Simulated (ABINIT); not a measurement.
Run report: CoO, hubbard response calculation (part 2 of 2)

CoO (Fm-3m, 2 atoms in the cell); Kohn-Sham DFT of a periodic cell, LDA, DFT+U, JTH PAW LDA v2.0, spin-polarised (ABINIT 10.8.3); cutoff 598.65 eV, 6×6×6 k-mesh, fermi-dirac of 0.05 eV, collinear spins. The structure derives from an entry of the Crystallography Open Database. The run did not end well.

Geometry of the input (Å; fractional positions):
```
0.0000  2.1315  2.1315
2.1315  0.0000  2.1315
2.1315  2.1315  0.0000
Co 0.0000  0.0000  0.0000
O  0.5000  0.5000  0.5000
```

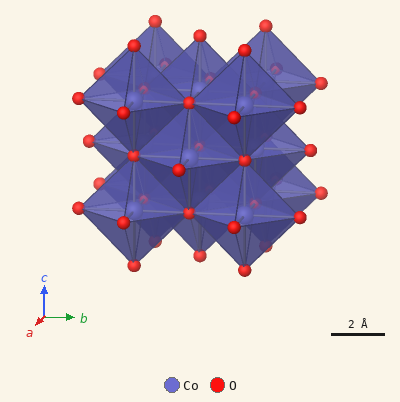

Figure 1. The structure as given in the input (polyhedral view of the cell 4 times as large as that of the calculation, set on its symmetry axes, seen slightly off an axis; polyhedra are completed across the faces of the cell). An atom can appear more than once, as a periodic image.

### What the program printed, continued
```
             xred      0.0000000000E+00  0.0000000000E+00  0.0000000000E+00
                       5.0000000000E-01  5.0000000000E-01  5.0000000000E-01
            znucl       27.00000    8.00000

================================================================================

 chkinp: Checking input parameters for consistency.

================================================================================
== DATASET  1 ==================================================================

--- !DatasetInfo
iteration_state: {dtset: 1, }
dimensions: {natom: 2, nkpt: 112, mband: 16, nsppol: 2, nspinor: 1, nspden: 2, mpw: 656, }
cutoff_energies: {ecut:  22.0, pawecutdg:  44.0, }
electrons: {nelect:   2.30000000E+01, charge:   0.00000000E+00, occopt:   3.00000000E+00, tsmear:   1.83747000E-03, }
meta: {optdriver: 0, ionmov: 0, optcell: 0, iscf: 17, paral_kgb: 0, }
...

 Exchange-correlation functional for the present dataset will be:
  LDA: Perdew-Wang 92 LSD fit to Ceperley-Alder data - ixc=7
  J.P.Perdew and Y.Wang, PRB 45, 13244 (1992)

 Real(R)+Recip(G) space primitive vectors, cartesian coordinates (Bohr,Bohr^-1):
 R(1)=  0.0000000  4.0279512  4.0279512  G(1)= -0.1241326  0.1241326  0.1241326
 R(2)=  4.0279512  0.0000000  4.0279512  G(2)=  0.1241326 -0.1241326  0.1241326
 R(3)=  4.0279512  4.0279512  0.0000000  G(3)=  0.1241326  0.1241326 -0.1241326
 Unit cell volume ucvol=  1.3070211E+02 bohr^3
 Angles (23,13,12)=  6.00000000E+01  6.00000000E+01  6.00000000E+01 degrees

 Coarse grid specifications (used for wave-functions):

 getcut: wavevector=  0.0000  0.0000  0.0000  ngfft=  27  27  27
         ecut(hartree)=     22.000   => boxcut(ratio)=   2.16491

 Fine grid specifications (used for densities):

 getcut: wavevector=  0.0000  0.0000  0.0000  ngfft=  36  36  36
         ecut(hartree)=     44.000   => boxcut(ratio)=   2.11647

--- Pseudopotential description ------------------------------------------------
- pspini: atom type   1  psp file is ./Co.LDA_PW-JTH.xml
 Pseudopotential format is: paw10
 basis_size (lnmax)=  6 (lmn_size= 18), orbitals=   0   0   1   1   2   2
 Spheres core radius: rc_sph= 2.10903434
 Shapefunction is SIN type: shapef(r)=[sin(pi*r/rshp)/(pi*r/rshp)]**2
 Radius for shape functions =  1.60384542
 Compensation charge density is not taken into account in XC energy/potential

- pspini: atom type   2  psp file is ./O.LDA_PW-JTH.xml
 Pseudopotential format is: paw10
 basis_size (lnmax)=  4 (lmn_size=  8), orbitals=   0   0   1   1
 Spheres core radius: rc_sph= 1.41465230
 Shapefunction is SIN type: shapef(r)=[sin(pi*r/rshp)/(pi*r/rshp)]**2
 Radius for shape functions =  1.20231231
 Compensation charge density is not taken into account in XC energy/potential

   4.40312811E+02                                ecore*ucvol(ha*bohr**3)
--------------------------------------------------------------------------------

 ******************************************
 DFT+U Method used: FLL
 ******************************************

================================================================================

--- !BeginCycle
iteration_state: {dtset: 1, }
solver: {iscf: 17, nstep: 120, nline: 4, wfoptalg: 10, }
tolerances: {tolvrs: 1.00E-09, }
...

     iter   Etot(hartree)      deltaE(h)  residm     nres2   difmagsph maxmagsph
 ETOT  1  -159.51281162540    -1.595E+02 2.566E+01 5.981E+01 6.842E-01 6.842E-01
 ETOT  2  -162.57203439291    -3.059E+00 3.611E-01 3.813E+01 3.449E-01 1.029E+00
 ETOT  3  -162.58013989941    -8.106E-03 3.527E-01 2.273E+01 8.565E-01 1.886E+00
 ETOT  4  -162.55952348708     2.062E-02 7.128E-02 3.664E+00 3.206E-01 1.565E+00
 ETOT  5  -162.56459473195    -5.071E-03 1.731E-02 1.275E+00 2.108E-01 1.776E+00
 ETOT  6  -162.56735362392    -2.759E-03 1.812E-03 4.228E+00 4.239E-01 2.200E+00
 ETOT  7  -162.56849690114    -1.143E-03 2.266E-03 5.343E+00 1.200E-01 2.320E+00
 ETOT  8  -162.56552238248     2.975E-03 4.429E-03 2.974E+00 8.406E-01 1.479E+00
 ETOT  9  -162.56422010724     1.302E-03 2.487E-03 6.410E-01 4.995E-02 1.529E+00
 ETOT 10  -162.56306171404     1.158E-03 2.194E-04 4.304E-01 2.643E-01 1.265E+00
[... 100 further cycles ...]
 ETOT  111  -162.56146548372     4.057E-03 4.622E-03 7.319E-01 7.685E-01 1.059E+00
 ETOT  112  -162.55766163860     3.804E-03 1.683E-03 3.561E+00 1.100E-01 9.489E-01
 ETOT  113  -162.54662951093     1.103E-02 3.192E-03 8.749E+00 3.677E-01 5.812E-01
 ETOT  114  -162.55088185419    -4.252E-03 5.673E-04 8.100E+00 2.444E-01 8.257E-01
 ETOT  115  -162.56457799091    -1.370E-02 1.693E-02 8.021E-01 8.491E-01 1.675E+00
 ETOT  116  -162.57245069526    -7.873E-03 3.541E-03 1.731E+00 7.909E-01 2.466E+00
 ETOT  117  -162.57231244008     1.383E-04 4.973E-05 1.856E+00 3.531E-03 2.462E+00
 ETOT  118  -162.57283265329    -5.202E-04 5.562E-05 1.469E+00 6.637E-03 2.469E+00
 ETOT  119  -162.56803822715     4.794E-03 1.260E-03 2.579E+00 2.414E-01 2.227E+00
 ETOT  120  -162.56762102575     4.172E-04 7.781E-06 2.394E+00 5.566E-02 2.172E+00

 Cartesian components of stress tensor (hartree/bohr^3)
  sigma(1 1)= -1.02126906E-03  sigma(3 2)=  1.39375938E-05
  sigma(2 2)= -9.56169321E-04  sigma(3 1)=  2.52286929E-06
  sigma(3 3)= -1.04871039E-03  sigma(2 1)=  1.72742421E-06

 scprqt:  WARNING -
  nstep=  120 was not enough SCF cycles to converge;
  density residual=  2.394E+00 exceeds tolvrs=  1.000E-09

--- !ResultsGS
iteration_state: {dtset: 1, }
comment   : Summary of ground state results
lattice_vectors:
- [  0.0000000,   4.0279512,   4.0279512, ]
- [  4.0279512,   0.0000000,   4.0279512, ]
- [  4.0279512,   4.0279512,   0.0000000, ]
lattice_lengths: [   5.69638,    5.69638,    5.69638, ]
lattice_angles: [ 60.000,  60.000,  60.000, ] # degrees, (23, 13, 12)
lattice_volume:   1.3070211E+02
convergence: {deltae:  4.172E-04, res2:  2.394E+00, residm:  7.781E-06, diffor: null, }
etotal    :  -1.62567621E+02
entropy   :   0.00000000E+00
fermie    :   3.60881151E-01
cartesian_stress_tensor: # hartree/bohr^3
- [ -1.02126906E-03,   1.72742421E-06,   2.52286929E-06, ]
- [  1.72742421E-06,  -9.56169321E-04,   1.39375938E-05, ]
- [  2.52286929E-06,   1.39375938E-05,  -1.04871039E-03, ]
pressure_GPa:   2.9677E+01
xred      :
- [  0.0000E+00,   0.0000E+00,   0.0000E+00, Co]
- [  5.0000E-01,   5.0000E-01,   5.0000E-01,  O]
cartesian_forces: # hartree/bohr
- [  4.68698359E-07,   6.98837861E-08,  -2.02013090E-07, ]
- [ -4.68698359E-07,  -6.98837861E-08,   2.02013090E-07, ]
force_length_stats: {min:   5.15141906E-07, max:   5.15141906E-07, mean:   5.15141906E-07, }
...

 Integrated electronic and magnetization densities in atomic spheres:
 ------------------------------------------------------------------------------------------------------------
 Radius=ratsph(iatom), smearing ratsm=  0.0000. Diff(up-dn)=approximate z local magnetic moment.
    Atom    Radius    up_density   dn_density  Total(up+dn)  Diff(up-dn)
    1 Co   2.10903     8.717121     6.545476     15.262598     2.171645
    2  O   1.41465     2.305738     2.199200      4.504938     0.106538
 ------------------------------------------------------------------------------------------------------------
  Sum:                11.022859     8.744676     19.767536     2.278183
 Total magnetization (from the atomic spheres):                2.278183
 Total magnetization (exact up - dn):                          2.347452

 ---------- DFT+U DATA ---------------------------------------------------

 ====== For Atom     1, occupations for correlated orbitals. lpawu =   2

 Atom   1. Occ. for lpawu and for spin  1 =   3.99233
 Atom   1. Occ. for lpawu and for spin  2 =   2.07871
 => On atom   1,  local Mag. for lpawu is       -1.913611

 == Occupation matrix for correlated orbitals:

 Occupation matrix for spin  1
     0.81972   -0.00000   -0.00001    0.00000    0.00002
    -0.00000    0.81981    0.00007   -0.00000   -0.00022
    -0.00001    0.00007    0.76786   -0.00000   -0.00059
     0.00000   -0.00000   -0.00000    0.81983    0.00003
     0.00002   -0.00022   -0.00059    0.00003    0.76511

 Occupation matrix for spin  2
     0.63697    0.00038    0.00008    0.00135   -0.00020
     0.00038    0.62243   -0.00010    0.00035    0.00081
     0.00008   -0.00010    0.10375    0.00028    0.00007
     0.00135    0.00035    0.00028    0.61199   -0.00028
    -0.00020    0.00081    0.00007   -0.00028    0.10357

================================================================================

 ----iterations are completed or convergence reached----

 Mean square residual over all n,k,spin=   67.499E-08; max=  77.808E-07
 reduced coordinates (array xred) for    2 atoms
       0.000000000000      0.000000000000      0.000000000000
       0.500000000000      0.500000000000      0.500000000000
 rms dE/dt=  2.8066E-06; max dE/dt=  1.3722E-06; dE/dt below (all hartree)
    1       0.000001372234     -0.000003240743     -0.000005646083
    2       0.000000307813     -0.000001092353     -0.000001307317

 cartesian coordinates (angstrom) at end:
    1      0.00000000000000     0.00000000000000     0.00000000000000
    2      2.13150000000000     2.13150000000000     2.13150000000000

 cartesian forces (hartree/bohr) at end:
    1      0.00000046869836     0.00000006988379    -0.00000020201309
    2     -0.00000046869836    -0.00000006988379     0.00000020201309
 frms,max,avg= 2.9741732E-07 4.6869836E-07   8.048E-07  5.836E-08 -2.669E-07 h/b

 cartesian forces (eV/Angstrom) at end:
    1      0.00002410143865     0.00000359356877    -0.00001038793075
    2     -0.00002410143865    -0.00000359356877     0.00001038793075
 frms,max,avg= 1.5293813E-05 2.4101439E-05   4.138E-05  3.001E-06 -1.372E-05 e/A
 length scales=  1.889726125908  1.889726125908  1.889726125908 bohr
              =  1.000000000000  1.000000000000  1.000000000000 angstroms
 Fermi (or HOMO) energy (hartree) =   0.36088   Average Vxc (hartree)=  -0.45591
 Magnetization (Bohr magneton)=  2.34745486E+00
 Total spin up =  1.26737274E+01   Total spin down =  1.03262726E+01
 Eigenvalues (hartree) for nkpt= 112  k points, SPIN UP:
 kpt#   1, nband= 16, wtk=  0.00463, kpt=  0.0000  0.0000  0.0000 (reduced coord)
  -3.12657   -1.79227   -1.79165   -1.79153   -0.36826    0.24855    0.24863    0.24864
   0.26620    0.26628    0.26647    0.26689    0.26701    0.40543    0.97993    1.03023
      occupation numbers for kpt#   1
   1.00000    1.00000    1.00000    1.00000    1.00000    1.00000    1.00000    1.00000
   1.00000    1.00000    1.00000    1.00000    1.00000    0.00000    0.00000    0.00000
 prteigrs : prtvol=0 or 1, do not print more k-points.

 Eigenvalues (hartree) for nkpt= 112  k points, SPIN DOWN:
 kpt#   1, nband= 16, wtk=  0.00463, kpt=  0.0000  0.0000  0.0000 (reduced coord)
  -3.05588   -1.72338   -1.72329   -1.72311   -0.36511    0.25125    0.25126    0.25129
   0.31788    0.31830    0.31861    0.37582    0.37605    0.41485    0.98129    1.04556
      occupation numbers for kpt#   1
   1.00000    1.00000    1.00000    1.00000    1.00000    1.00000    1.00000    1.00000
   1.00000    1.00000    1.00000    0.00029    0.00026    0.00000    0.00000    0.00000
 prteigrs : prtvol=0 or 1, do not print more k-points.

--- !EnergyTerms
iteration_state     : {dtset: 1, }
comment             : Components of total free energy in Hartree
kinetic             :  1.92929692734934E+01
hartree             :  4.24535340703787E+01
xc                  : -5.92259487327818E+00
Ewald energy        : -1.06281430787188E+02
psp_core            :  3.36882703045123E+00
local_psp           : -1.41922604568928E+02
PAW spherical_terms :  2.65266938251814E+01
internal            : -1.62484606029889E+02
'-kT*entropy'       : -1.60457150354519E-03
total_energy        : -1.62486210601393E+02
total_energy_eV     : -4.42147503632030E+03
...

--- !EnergyTermsDC
iteration_state     : {dtset: 1, }
comment             : '"Double-counting" decomposition of free energy'
band_energy         : -1.42162178866044E+01
Ewald energy        : -1.06281430787188E+02
psp_core            :  3.36882703045123E+00
xc_dc               : -4.06218754967897E+01
PAW spherical_terms : -4.81531931411344E+00
internal            : -1.62566016454244E+02
'-kT*entropy'       : -1.60457150354519E-03
total_energy_dc     : -1.62567621025748E+02
total_energy_dc_eV  : -4.42369032682188E+03
...

--- !EnergyTermsWithPAWCore
iteration_state     : {dtset: 1, }
comment             : 'Components of total free energy, including PAW core contributions'
Total energy        : -1.46573894966137E+03
Total energy DC     : -1.46582036008572E+03
Total energy (eV)   : -3.98847886950139E+04
Total energy DC (eV): -3.98870039855155E+04
...

 Cartesian components of stress tensor (hartree/bohr^3)
  sigma(1 1)= -1.02126906E-03  sigma(3 2)=  1.39375938E-05
  sigma(2 2)= -9.56169321E-04  sigma(3 1)=  2.52286929E-06
  sigma(3 3)= -1.04871039E-03  sigma(2 1)=  1.72742421E-06

-Cartesian components of stress tensor (GPa)         [Pressure=  2.9677E+01 GPa]
- sigma(1 1)= -3.00467730E+01  sigma(3 2)=  4.10058166E-01
- sigma(2 2)= -2.81314726E+01  sigma(3 1)=  7.42253771E-02
- sigma(3 3)= -3.08541249E+01  sigma(2 1)=  5.08225748E-02

== END DATASET(S) ==============================================================
================================================================================

 -outvars: echo values of variables after computation  --------
            acell      1.8897261259E+00  1.8897261259E+00  1.8897261259E+00 Bohr
           etotal     -1.6256762103E+02
            fcart      4.6869835884E-07  6.9883786099E-08 -2.0201308994E-07
                      -4.6869835884E-07 -6.9883786099E-08  2.0201308994E-07
            rprim      0.0000000000E+00  2.1315000000E+00  2.1315000000E+00
                       2.1315000000E+00  0.0000000000E+00  2.1315000000E+00
                       2.1315000000E+00  2.1315000000E+00  0.0000000000E+00
           strten     -1.0212690575E-03 -9.5616932057E-04 -1.0487103900E-03
                       1.3937593765E-05  2.5228692899E-06  1.7274242066E-06
           xangst      0.0000000000E+00  0.0000000000E+00  0.0000000000E+00
                       2.1315000000E+00  2.1315000000E+00  2.1315000000E+00
             xred      0.0000000000E+00  0.0000000000E+00  0.0000000000E+00
                       5.0000000000E-01  5.0000000000E-01  5.0000000000E-01
 Calculation completed.
```

### What the run reported

| quantity | value |
| --- | --- |
| outcome | not converged |
| space group (tolerance 0.01 Å) | Fm-3m (225) |
| electrons treated | 23 |
| free energy | −4423.6903 eV |
| Fermi energy | 9.820 eV |
| gap on the k-point mesh | none (metallic) |
| net moment of the cell | 2.35 μB |
| pressure | 29.68 GPa |
| largest force (length of the vector) | under 0.001 eV/Å |
| wall time | 7.9 min |
| peak memory | 0.13 GiB |

### What went wrong

The run did not converge. Its last values are not results. Notes on the run: was not enough SCF cycles. Points of doubt noted for this run: cutoff too low for stress.
